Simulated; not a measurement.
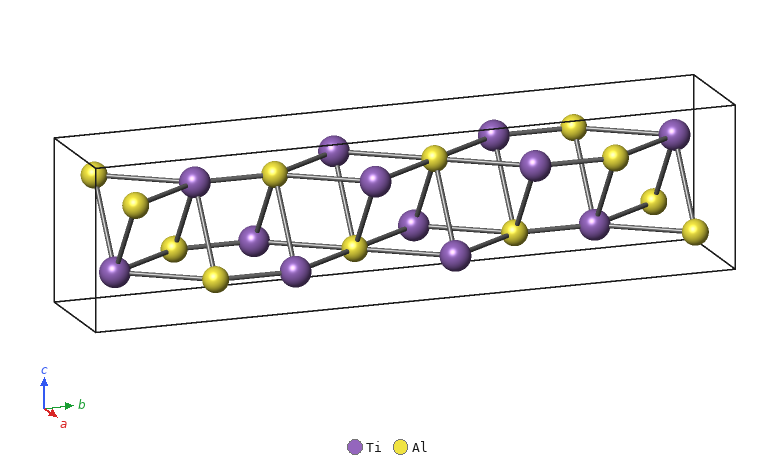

An orthographic ball-and-stick view of the structure, slightly off an axis. Atoms at the boundary of the conventional unit cell (the box) are drawn once for each face, edge or corner they touch.

TiAl, space group Cmcm (No. 63), a = 3.16 Å, b = 17.86 Å, c = 4.46 Å, α = 90.00°, β = 90.00°, γ = 90.00°.

Calculation details: unnamed code, DFT PBEsol, scalar-relativistic, plane waves, PAW; plane-wave cutoff 420 eV, k-points about 0.11 Å⁻¹ apart, Gaussian smearing of 0.15 eV, no spin polarisation.

Metal or not?

No gap: in this calculation bands cross the Fermi level.

What is the pressure at this volume?

The computed pressure is 5.8 GPa (compressed: it would expand). The stress isn't hydrostatic: its largest component is 15.6 GPa in size.

Source of the structure: a structure listed in the Materials Project. The cell was then strained or its atoms displaced on purpose. It went into a calculation with the program.

At this level of theory the run's own cell isn't at rest (compressed, at 6 GPa and forces up to 3.6 eV/Å), so its distances can differ from those at equilibrium, the more so the softer the solid.

The PBEsol single point behind this (8 atoms in its input) took 65 s of wall time on 2 threads of Arm Neoverse V1, with a peak memory of 1.5 GiB. Command: `dft run input.yaml --threads 2 --pin off --max-ram 5120MiB --backend cpu --events-out ev --progress --plain --runs-dir out`. The host was shared with other jobs. The program was a development build.
